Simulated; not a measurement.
**Run report: WSi6, geometry relaxation (part 1 of 3)**

- system: WSi6 (slab, 7 atoms in the cell)
- method: DFT PBEsol, scalar-relativistic, plane waves, PAW, spin-polarised

The structure derives from an entry of the Crystallography Open Database. The input holds or restrains some coordinates. It belongs to a series of runs on one base structure; here: W over the place (0/6, 0/6) of the surface cell, its height relaxed. Figures and captions count atoms from 1; the log counts them from 0 in places.

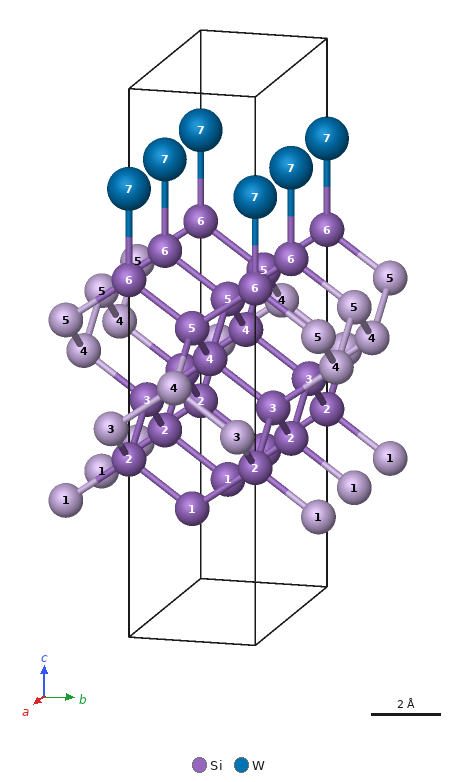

**Figure 1.** The structure as given in the input (ball-and-stick view of the 2 × 1 repeat of the cell, with the vacuum cut short, seen slightly off an axis; neighbours outside the cell are drawn fainter; atoms are numbered from 1 in the order of the input). An atom can appear more than once, as a periodic image. Near neighbours in the periodic cell (some may lie outside the picture): Si has 2 Si at 2.35 Å; Si has 4 Si at 2.34 to 2.35 Å; Si has 2 Si at 2.34 Å and 1 W at 2.74 Å; W has 1 Si at 2.74 Å.

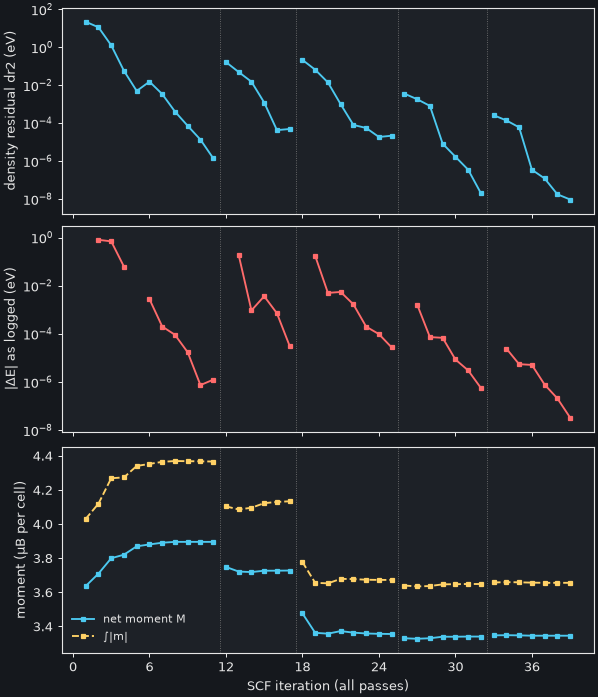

**Figure 2.** Convergence of the self-consistent field: density residual dr2, size of the energy change and magnetic moment against the SCF iteration. The dotted lines part the SCF passes of the relaxation: geometry steps, rejected trials and re-solves on a re-selected basis. The 5 passes take 6 to 11 iterations each, 39 in all. The net moment goes from 3.6 to 3.3 μB per cell.

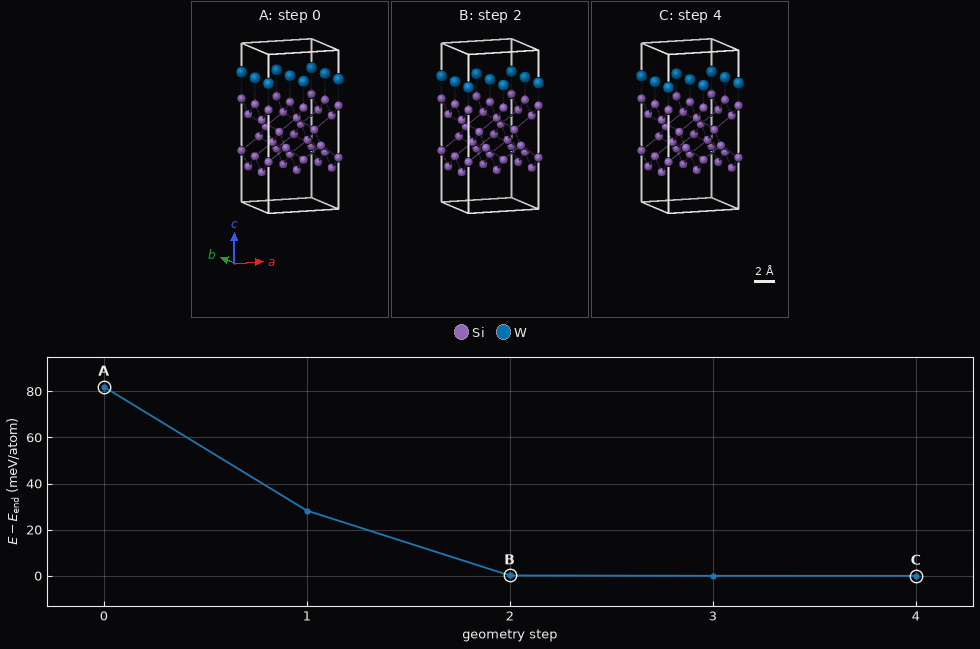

**Figure 3.** Frames of the restrained relaxation (ball-and-stick view of the 2 × 2 repeat of the cell, with the vacuum cut short, seen slightly off an axis) above the curves, on which the letters mark them (the first geometry is step 0 here and step 1 in the log).

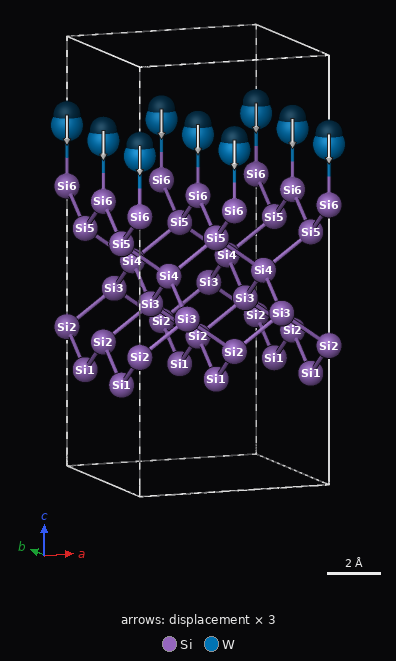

**Figure 4.** Start (faint) and end (solid) with the displacements as white arrows, magnified 3 times (ball-and-stick view of the 2 × 2 repeat of the cell, with the vacuum cut short, seen slightly off an axis). Over 4 geometry steps the energy falls by 82.0 meV per atom. Largest force component left free by the constraints: 2.1 eV/Å at the start, 0.0013 eV/Å at the end. W7 moves most: 0.40 Å. Si stays in place. The cell doesn't change. Among the contacts that change: Si6–W7 2.740 → 2.336 Å. (Atoms are counted from 1 in the order of the input.)

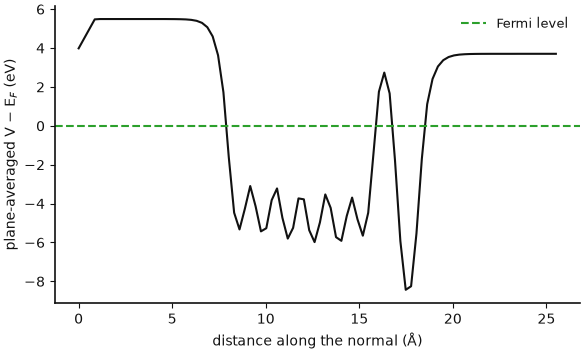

**Figure 5.** Plane average of the electrostatic potential energy of an electron across the cell, from the Fermi level. The vacuum level lies 3.70 eV above the Fermi level on the upper side and 5.49 eV on the lower.

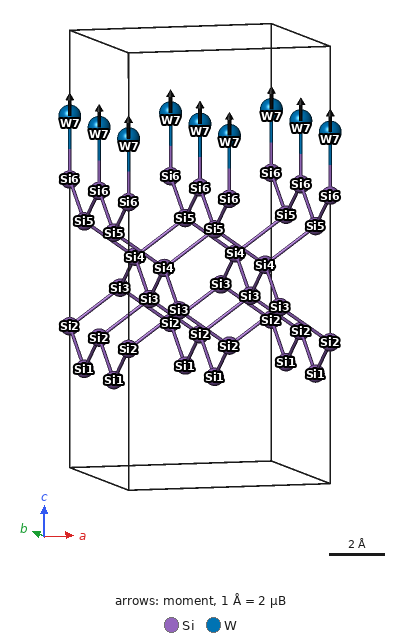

**Figure 6.** Magnetic moments of the sites as black arrows (ball-and-stick view of the 2 × 2 repeat of the cell, with the vacuum cut short, seen slightly off an axis; atoms are numbered from 1 in the order of the input); small moments hardly show. The run is collinear, so the axis drawn is arbitrary. Site moments: W7 (1.74 μB). They are counted near the atoms and needn't add up to the moment of the cell.

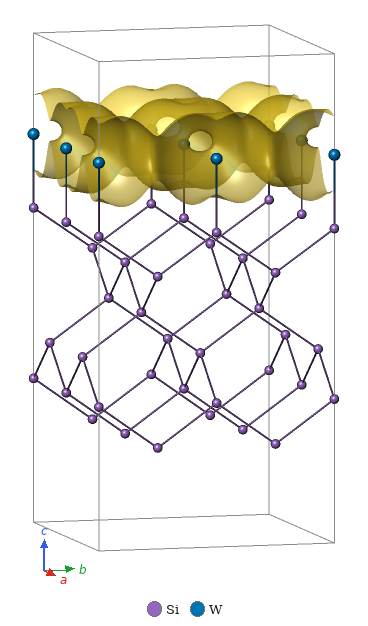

**Figure 7.** Isosurface of the spin density (up minus down) at +0.03 e/Å³ (yellow), seen slightly off an axis. Sticks mark near contacts. The largest spin moments sit on W: +1.7 μB in one cell of 7 atoms: a single local moment. The cell of the calculation (7 atoms) carries 3.3 μB net. The fields are those of the smooth PAW valence density.

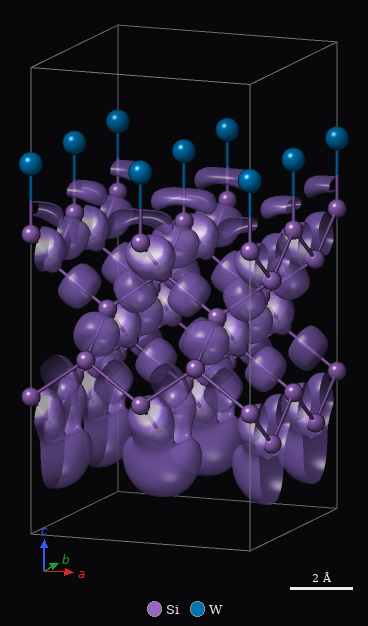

**Figure 8.** Isosurface of the electron localisation function at 0.75 (purple), seen slightly off an axis. Only the valence region is drawn (cores and ρ < 0.01 e/Å³ removed). Sticks mark near contacts. Along the contacts the grid gives the following. Si–W (2.34 Å): the ELF is about 0.60 at the midpoint.

The input and output of the run follow.

## Input
```yaml
crystal:
  lattice:
    - [3.8417168285, 0.0, 0.0]
    - [0.0, 3.8417168285, 0.0]
    - [0.0, 0.0, 25.7912600521]
  atoms:
    - { symbol: Si, position: [0.0, 0.5, 0.3295690084] }
    - { symbol: Si, position: [0.0, 0.0, 0.3822322752] }
    - { symbol: Si, position: [0.5, 0.0, 0.4348955421] }
    - { symbol: Si, position: [0.5, 0.5, 0.4872505114] }
    - { symbol: Si, position: [0.0, 0.5, 0.5400001596] }
    - { symbol: Si, position: [0.0, 0.0, 0.5916358883] }
    - { symbol: W, position: [0.0, 0.0, 0.6978734275], spin: 4.0 }
basis:
  ecutwfc: 420
kpoints:
  mp_grid: { grid: [8, 8, 1] }
hamiltonian:
  xc: pbesol
scf:
  occupations: { method: gaussian, width: 0.05 }
output:
  forces: true
  eigenvalues: true
  populations: true
  write_density: true
  write_potential: true
  elf: true
  volumetric_format: npy
magnetization:
  spin_polarized: true
relax:
  adjacent_minimum: "off"
  f_tol: 0.02
  max_steps: 25
  constraints: [{ sites: [0, 1, 2, 3, 4, 5] }, { site: 6, fix: xy }]
efield:
  axis: 3
  dipole_correction: true
  ramp_width: 0.04
```

Run as:
```bash
dft run input.yaml --threads 1 --pin off --max-ram 2560MiB --backend cpu --events-out ev --progress --plain --runs-dir out
```

## Log
```
Engine: dft, x86_64-unknown-linux-gnu
Pseudopotentials: kind: paw
Pseudopotential: Si, paw, valence charge 4, recommended cutoff 420 eV (normal), Si.paw
Pseudopotential: W, paw, valence charge 14, recommended cutoff 420 eV (normal), W.paw
Functional definition: PBEsol
  exchange = pbesol_x
  correlation = pbesol_c
Crystal: 7 atoms, lattice volume = 380.648 Å³
Basis set: ecut = 420 eV, 7511 PW (Γ), exchange–correlation on 54×54×360 points (8 copies of the dense FFT grid, shifted against one another)
Bands: 28, of which v1, the nominal top of the filled ones, is band 19 counted from 1 (18 counted from 0)
Symmetry: 4 space group operations
k-points: 25 of 64
Non-local potential: Si, projectors of the file, l = 0: 2, l = 1: 2, l = 2: 2
Non-local potential: W, projectors of the file, l = 0: 3, l = 1: 2, l = 2: 2, l = 3: 1
PAW form: soft (Blöchl's): semilocal exchange-correlation on the pseudo side does not see the compensation charge
PAW frozen core: Si, regenerated for the run's functional, and the local potential with it (the file was generated under x = pbe(κ = 0.804, μ = 0.2195149727645171), c = pbe(β = 0.06672455060314922))
PAW frozen core: W, regenerated for the run's functional, and the local potential with it (the file was generated under x = pbe(κ = 0.804, μ = 0.2195149727645171), c = pbe(β = 0.06672455060314922))
PAW one-centre angular grid: Si, 110 points (default); XC on 64 Gauss nodes
PAW one-centre angular grid: W, 590 points (default); XC on 64 Gauss nodes
Initial density: superposition of atomic densities (neutral atoms: chi_scale 0, normalization atom)
Starting moments: Σ|m| = 4 μB on 1 of 7 sites
Initial wavefunctions: pseudopotential atomic-orbital guess
Functional: x = pbesol(κ = 0.804, μ = 0.12345679012345678), c = pbesol(β = 0.046)
```

Timing: the PBEsol relaxation behind this (7 atoms in its input) took 13 min (wall time) on one thread of Intel Xeon at 2.5 GHz (Skylake/Cascade Lake), with a peak memory of 0.83 GiB. The host was shared, so the time is rough. The program was a development build.
